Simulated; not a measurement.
# Geometry relaxation, with input and output: Ta4N3 (part 2 of 2)

Continued. System: Ta4N3 (7 atoms in the cell). Method: DFT r2SCAN, scalar-relativistic, plane waves, PAW, no spin polarisation; cutoff 500 eV, 12×12×12 k-mesh, Gaussian smearing of 0.1 eV. The structure derives from a Materials Project entry.

Geometry of the input (Å; fractional positions):
```
-2.2032  2.2032  4.3106
2.2032  -2.2032  4.3106
2.2032  2.2032  -4.3106
Ta -0.0000  0.5000  0.5000
Ta 0.2638  0.2638  -0.0000
Ta 0.5000  0.0000  0.5000
Ta 0.7362  0.7362  0.0000
N  0.7500  0.2500  0.5000
N  0.0000  0.0000  0.0000
N  0.2500  0.7500  0.5000
```

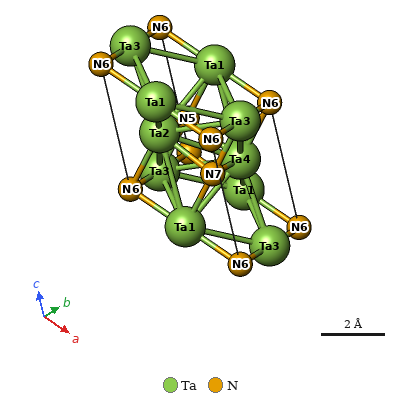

Figure 1. The geometry at step 3 of the log (ball-and-stick view of the reduced cell, seen slightly off an axis; atoms are numbered from 1 in the order of the input).

The program's output, continued
```
SCF iter   1: F=—  HF=-40939.165076 eV  |F-HF|=—  |Δ(HF+E_count)|=         —  Δρ=2.96e-4  dr2=7.68e-5  dr2_τ=1.01e-3  ethr=1.26e-7  ⟨swp⟩=2.3  Hψ=30429  notcnv=0
preconditioner: auto → Kerker (q_TF=auto, 2.636 Å⁻¹)  [metal: Δε(μ)=0.013 eV  Ē_g=9.411 eV  σ=0.100 eV  W_gap=0.07  n_scr=30 (ndim 8)  ℏωp=24.2 eV  f_vac=0.000  D(μ)=1.90/eV (n_scr^D=14)]
SCF iter   2: F=—  HF=-40939.165480 eV  |F-HF|=—  |Δ(HF+E_count)|=   4.05e-4  Δρ=1.77e-4  dr2=2.62e-5  dr2_τ=4.95e-7  ethr=1.15e-7  ⟨swp⟩=2.0  Hψ=12150  notcnv=0
SCF iter   3: F=—  HF=-40939.165476 eV  |F-HF|=—  |Δ(HF+E_count)|=   4.49e-6  Δρ=6.09e-5  dr2=3.82e-6  dr2_τ=5.49e-7  ethr=3.91e-8  ⟨swp⟩=2.0  Hψ=9239  notcnv=0
SCF iter   4: F=—  HF=-40939.165475 eV  |F-HF|=—  |Δ(HF+E_count)|=   6.96e-7  Δρ=2.46e-5  dr2=8.93e-7  dr2_τ=3.79e-8  ethr=5.70e-9  ⟨swp⟩=2.0  Hψ=9118  notcnv=0
SCF iter   5: F=—  HF=-40939.165475 eV  |F-HF|=—  |Δ(HF+E_count)|=   1.39e-7  Δρ=1.50e-5  dr2=1.87e-7  dr2_τ=9.79e-9  ethr=1.33e-9  ⟨swp⟩=2.1  Hψ=8402  notcnv=0
SCF iter   6: F=-40939.165475 eV  HF=-40939.165475 eV  |F-HF|=5.31e-10  |Δ(HF+E_count)|=   3.56e-9  Δρ=2.37e-6  dr2=5.17e-9  dr2_τ=3.32e-10  ethr=8.57e-11  ⟨swp⟩=5.7  Hψ=26136  notcnv=0
SCF 5 converged in 6 iterations: F = -40939.165475 eV  dr2 = 5.17e-9
relax step   5: F+E_penalty+E_count = -40939.16547489 eV  Δ(F+E_penalty+E_count) = -6.216e-5 eV  max|allowed force component| = 5.943e-4 eV/Å  Δτ_max = 0.0026 Å  P = -0.002 GPa  Ω = 82.307 Å³  energy of the carried Pulay correction = +7.081e-4 eV  (6 SCF iters, dr2 threshold 5.74e-8 eV, accepted)
Initial wavefunctions: pseudopotential atomic-orbital guess (no wavefunctions were taken with the density)
iter 1 solved again at ethr=1.10e-8 eV; its pass at ethr=3.10e-3 eV (dr2=7.39e-6 eV) is discarded
SCF iter   1: F=—  HF=-40939.164778 eV  |F-HF|=—  |Δ(HF+E_count)|=         —  Δρ=4.63e-5  dr2=1.87e-7  dr2_τ=1.58e-6  ethr=1.10e-8  ⟨swp⟩=4.2  Hψ=48921  notcnv=0
preconditioner: auto → Kerker (q_TF=auto, 2.636 Å⁻¹)  [metal: Δε(μ)=0.013 eV  Ē_g=9.412 eV  σ=0.100 eV  W_gap=0.08  n_scr=30 (ndim 8)  ℏωp=24.2 eV  f_vac=0.000  D(μ)=1.90/eV (n_scr^D=14)]
SCF iter   2: F=—  HF=-40939.164778 eV  |F-HF|=—  |Δ(HF+E_count)|=   3.89e-7  Δρ=2.46e-5  dr2=5.84e-8  dr2_τ=6.58e-8  ethr=2.80e-10  ⟨swp⟩=2.2  Hψ=9755  notcnv=0
SCF iter   3: F=—  HF=-40939.164778 eV  |F-HF|=—  |Δ(HF+E_count)|=   9.64e-8  Δρ=2.86e-6  dr2=4.52e-9  dr2_τ=2.06e-9  ethr=8.72e-11  ⟨swp⟩=2.0  Hψ=9572  notcnv=0
SCF iter   4: F=—  HF=-40939.164778 eV  |F-HF|=—  |Δ(HF+E_count)|=  4.80e-10  Δρ=7.23e-7  dr2=3.99e-10  dr2_τ=4.45e-11  ethr=6.74e-12  ⟨swp⟩=2.0  Hψ=9395  notcnv=0
SCF iter   5: F=—  HF=-40939.164778 eV  |F-HF|=—  |Δ(HF+E_count)|=  1.89e-10  Δρ=3.06e-7  dr2=9.02e-11  dr2_τ=1.65e-11  ethr=1.00e-12  ⟨swp⟩=6.2  Hψ=27920  notcnv=0
SCF iter   6: F=-40939.164778 eV  HF=-40939.164778 eV  |F-HF|=4.37e-11  |Δ(HF+E_count)|=  1.46e-11  Δρ=1.47e-7  dr2=2.01e-11  dr2_τ=2.37e-12  ethr=1.00e-12  ⟨swp⟩=4.0  Hψ=21134  notcnv=0
SCF 6 converged in 6 iterations: F = -40939.164778 eV  dr2 = 2.01e-11
relax step   6: F+E_penalty+E_count = -40939.16477799 eV  Δ(F+E_penalty+E_count) = +6.969e-4 eV  max|allowed force component| = 4.976e-4 eV/Å  Δτ_max = 0.0000 Å  P = -0.003 GPa  Ω = 82.307 Å³  stress off target by 9.91e-3 GPa  SCF on the basis re-selected at this cell (its energy is not comparable with the rows above)  (6 SCF iters)
basis re-selected at this cell: Δ(F+E_penalty+E_count) = +6.969e-4 eV, ΔP = -0.001 GPa vs the last step (what re-selecting the basis moved, of the pressure what is left beyond the Pulay correction that the steps carried, after the strain that the cell walked since its last selection, with what the two solves' SCF thresholds leave and, on support functions, any second-order correction that the steps lacked; it is no measure of the basis error at this ecutwfc). This SCF's stress stands 9.91e-3 GPa from its target on what of the cell is left free (relax.cell.stress_tol is 5.00e-2 GPa) and its largest allowed force component is 4.98e-4 eV/Å (relax.f_tol is 5.00e-3 eV/Å): within both
SCF converged after 6 iterations
Free energy (F): -40939.164778 eV
Harris-Foulkes:  -40939.164778 eV  (|F-HF|=4.37e-11)
Internal energy: -40939.155283 eV  (E = F + TS)
E sigma→0 (E₀):  -40939.160031 eV
Entropy (-TS):   -0.009495 eV (-1.356 meV/atom)
Fermi energy:    20.547414 eV
--- Per-component energies (eV) ---
  E_band       = -314.589308
  E_kinetic    = 1874.517206
  E_local      = -2372.373608  (includes V_loc(G=0)·N_el)
  E_nonlocal   = 193.600065
  E_hartree    = 810.941321
  E_xc         = -1002.171099
  E_vxc        = -1148.612849  (∫ρ·V_xc dr)
  E_paw        = -34079.883363  (= ΣΔE_a)
  E_vpaw       = -542.649778  (= ΣTr[D̂ρ^β])
  E_aug_tail   = 0.000355  (compensation charges beyond the density's cutoff)
  E_vtau       = 59.046669  (kinetic-family band-sum trace: ∫τ·v_τ [+ j·A + Jᵃ·Aᵃ] dr)
  E_ewald      = -6360.672344
  E_core_change = -3.113815  (= ΣΔE_core)
  E_smearing   = -0.009495  (= −TS)
  E_closure    = 0.000000  (closes the sum)
  Σ components = -40939.164778   (vs F -40939.164778, Δ=0.00e0)
--- Forces (eV/Å), atoms counted from 1 ---
  atom   1  Ta     0.00000000     0.00000000    -0.00000000
  atom   2  Ta     0.00000000     0.00000000    -0.00049760
  atom   3  Ta     0.00000000     0.00000000     0.00000000
  atom   4  Ta     0.00000000     0.00000000     0.00049760
  atom   5  N      0.00000000     0.00000000     0.00000000
  atom   6  N     -0.00000000     0.00000000    -0.00000000
  atom   7  N      0.00000000     0.00000000     0.00000000
  max |Σ_I F_I| component: 8.67e-18 eV/Å
--- Stress (GPa, compression-positive) ---
       -0.009914       0.000000      -0.000000
        0.000000      -0.009914       0.000000
        0.000000       0.000000       0.009501
  P = ⅓ Tr σ = -0.0034 GPa (-0.034 kbar)
--- Band table (eV; the first three rows and the last of 163) ---
  k-point 0: bands = ["-50.2231", "-50.1777", "-49.7273", "-49.6916", "-16.4224", "-16.4224", "-16.3467", "-16.1045", "-16.1045", "-15.9477", "-15.9273", "-15.9273", "-15.8302", "-15.5185", "-15.1990", "-15.1990", "1.3304", "2.7355", "2.9643", "13.0773", "13.7816", "13.8291", "13.8291", "14.9927", "14.9927", "15.0659", "15.7842", "16.2160", "16.5495", "16.5495", "19.2731", "19.2731", "19.7908", "19.8461", "19.8461", "21.6342", "21.6342", "21.6676", "22.1405", "24.0005", "24.0621"]
  k-point 1: bands = ["-50.2214", "-50.1790", "-49.7263", "-49.6929", "-16.4520", "-16.4057", "-16.3200", "-16.1389", "-16.0971", "-16.0221", "-15.9043", "-15.8690", "-15.8089", "-15.5296", "-15.2210", "-15.1945", "1.4350", "2.8134", "3.0300", "12.9182", "13.3959", "13.7908", "13.8987", "14.6674", "14.8888", "15.1026", "15.7628", "16.1767", "16.1864", "16.6930", "19.2089", "19.3586", "19.5169", "19.7735", "20.3444", "21.6402", "21.6834", "22.1063", "22.3493", "23.7312", "24.4112"]
  k-point 2: bands = ["-50.2167", "-50.1826", "-49.7235", "-49.6967", "-16.5240", "-16.3581", "-16.2460", "-16.2254", "-16.1136", "-16.0772", "-15.8419", "-15.8361", "-15.7596", "-15.5622", "-15.2716", "-15.1806", "1.7298", "3.0302", "3.2139", "12.5214", "12.6863", "13.6740", "13.8509", "14.0043", "14.5631", "14.7292", "15.4109", "15.8328", "15.9630", "17.3488", "19.0636", "19.4837", "19.6093", "19.6499", "21.0857", "21.7230", "21.8535", "22.7757", "22.9334", "23.2427", "24.1543"]
  k-point 162: bands = ["-50.2175", "-50.1790", "-49.7318", "-49.6918", "-16.5214", "-16.5214", "-16.0571", "-16.0571", "-16.0286", "-15.9961", "-15.8524", "-15.8523", "-15.8523", "-15.7872", "-15.2161", "-15.2161", "2.1435", "2.3641", "2.5670", "12.2512", "14.1920", "14.2758", "14.2758", "15.3056", "15.4788", "15.4788", "16.1520", "16.1806", "16.1806", "16.4757", "16.4757", "17.0340", "17.7103", "21.2048", "21.2048", "22.3833", "23.1583", "23.4199", "23.4199", "23.8883", "23.9395"]
--- Relaxed structure (5 steps of the walk, 5 accepted, 1 SCFs on fresh bases) ---
  F+E_penalty+E_count = -40939.16477799 eV   max|allowed force component| = 4.976e-4 eV/Å   (the final SCF, on the basis selected at the relaxed cell)
  cell:  # Å, volume = 82.3066 Å³
    - [-2.1900881921691897, 2.1900881921691897, 4.289941998738172]
    - [2.1900881921691897, -2.1900881921691897, 4.289941998738172]
    - [2.1900881921691897, 2.1900881921691897, -4.289941998738172]
  atoms:
    - { symbol: Ta, position: [-2.2996046216652537e-19, 0.5, 0.5] }
    - { symbol: Ta, position: [0.2681744161317439, 0.2681744161317439, 9.567827205947266e-36] }
    - { symbol: Ta, position: [0.5, -2.2996046216652537e-19, 0.5] }
    - { symbol: Ta, position: [0.7318255838682562, 0.7318255838682562, 8.898676052503057e-36] }
    - { symbol: N, position: [0.75, 0.25, 0.5] }
    - { symbol: N, position: [-2.2996046216652546e-19, -2.2996046216652546e-19, -8.268353738141042e-36] }
    - { symbol: N, position: [0.25, 0.75, 0.5] }
```

Trajectory as extended XYZ (Å, eV, eV/Å), 6 frames, from step=1 to step=6
```
7
Lattice="-2.2032 2.2032 4.3106 2.2032 -2.2032 4.3106 2.2032 2.2032 -4.3106" Properties=species:S:1:pos:R:3:forces:R:3 step=1 energy=-40939.12837 pressure_GPa=-5.41
Ta    2.2032    0.0000    0.0000    0.0000   0.0000   0.0000
Ta    0.0000    0.0000    2.2745    0.0000   0.0000   0.3203
Ta    0.0000    2.2032    0.0000    0.0000   0.0000   0.0000
Ta    0.0000    0.0000    6.3468    0.0000   0.0000  -0.3203
N     0.0000    2.2032    2.1553    0.0000   0.0000   0.0000
N     0.0000    0.0000    0.0000    0.0000   0.0000   0.0000
N     2.2032    0.0000    2.1553    0.0000   0.0000   0.0000
7
Lattice="-2.1798 2.1798 4.2549 2.1798 -2.1798 4.2549 2.1798 2.1798 -4.2549" Properties=species:S:1:pos:R:3:forces:R:3 step=2 energy=-40939.13746 pressure_GPa=6.06
Ta    2.1798    0.0000    0.0000    0.0000   0.0000   0.0000
Ta    0.0000    0.0000    2.2909    0.0000   0.0000  -0.1088
Ta    0.0000    2.1798    0.0000    0.0000   0.0000   0.0000
Ta    0.0000    0.0000    6.2189    0.0000   0.0000   0.1088
N     0.0000    2.1798    2.1274    0.0000   0.0000   0.0000
N     0.0000    0.0000    0.0000    0.0000   0.0000   0.0000
N     2.1798    0.0000    2.1274    0.0000   0.0000   0.0000
7
Lattice="-2.1910 2.1910 4.2847 2.1910 -2.1910 4.2847 2.1910 2.1910 -4.2847" Properties=species:S:1:pos:R:3:forces:R:3 step=3 energy=-40939.16456 pressure_GPa=0.09
Ta    2.1910    0.0000    0.0000    0.0000   0.0000   0.0000
Ta    0.0000    0.0000    2.2890    0.0000   0.0000   0.0777
Ta    0.0000    2.1910    0.0000    0.0000   0.0000   0.0000
Ta    0.0000    0.0000    6.2804    0.0000   0.0000  -0.0777
N     0.0000    2.1910    2.1423    0.0000   0.0000   0.0000
N     0.0000    0.0000    0.0000    0.0000   0.0000   0.0000
N     2.1910    0.0000    2.1423    0.0000   0.0000   0.0000
7
Lattice="-2.1902 2.1902 4.2888 2.1902 -2.1902 4.2888 2.1902 2.1902 -4.2888" Properties=species:S:1:pos:R:3:forces:R:3 step=4 energy=-40939.16541 pressure_GPa=0.03
Ta    2.1902    0.0000    0.0000    0.0000   0.0000   0.0000
Ta    0.0000    0.0000    2.2977    0.0000   0.0000   0.0219
Ta    0.0000    2.1902    0.0000    0.0000   0.0000   0.0000
Ta    0.0000    0.0000    6.2798    0.0000   0.0000  -0.0219
N     0.0000    2.1902    2.1444    0.0000   0.0000   0.0000
N     0.0000    0.0000    0.0000    0.0000   0.0000   0.0000
N     2.1902    0.0000    2.1444    0.0000   0.0000   0.0000
7
Lattice="-2.1901 2.1901 4.2899 2.1901 -2.1901 4.2899 2.1901 2.1901 -4.2899" Properties=species:S:1:pos:R:3:forces:R:3 step=5 energy=-40939.16548 pressure_GPa=-0.00
Ta    2.1901    0.0000    0.0000    0.0000   0.0000   0.0000
Ta    0.0000    0.0000    2.3009    0.0000   0.0000  -0.0006
Ta    0.0000    2.1901    0.0000    0.0000   0.0000   0.0000
Ta    0.0000    0.0000    6.2790    0.0000   0.0000   0.0006
N     0.0000    2.1901    2.1450    0.0000   0.0000   0.0000
N     0.0000    0.0000    0.0000    0.0000   0.0000   0.0000
N     2.1901    0.0000    2.1450    0.0000   0.0000   0.0000
7
Lattice="-2.1901 2.1901 4.2899 2.1901 -2.1901 4.2899 2.1901 2.1901 -4.2899" Properties=species:S:1:pos:R:3:forces:R:3 step=6 energy=-40939.16478 pressure_GPa=-0.00
Ta    2.1901    0.0000    0.0000    0.0000   0.0000   0.0000
Ta    0.0000    0.0000    2.3009    0.0000   0.0000  -0.0005
Ta    0.0000    2.1901    0.0000    0.0000   0.0000   0.0000
Ta    0.0000    0.0000    6.2790    0.0000   0.0000   0.0005
N     0.0000    2.1901    2.1450    0.0000   0.0000   0.0000
N     0.0000    0.0000    0.0000    0.0000   0.0000   0.0000
N     2.1901    0.0000    2.1450    0.0000   0.0000   0.0000
```

Key numbers

| quantity | value |
| --- | --- |
| outcome | converged |
| space group (tolerance 0.01 Å) | I4/mmm (139) |
| electrons treated | 67 |
| free energy | −40939.1648 eV |
| Fermi energy | 20.547 eV |
| gap on the k-point mesh | none (metallic) |
| pressure | 0.00 GPa |
| final volume | 82.31 Å³ |
| largest force (length of the vector) at the end | under 0.001 eV/Å |
| final cell | a = 5.291 Å, b = 5.291 Å, c = 5.291 Å, α = 131.10°, β = 131.10°, γ = 71.66° |
| hardware | 2 threads of Intel Xeon @ 2.50GHz (Skylake/Cascade Lake), 189 GiB of memory available, shared host |
| wall time | 6.7 min (CPU time 13 min) |
| peak memory | 1.1 GiB |

Spin–orbit coupling is left out, which matters for Ta. The cell holds an odd number of electrons but the run has no spin polarisation.
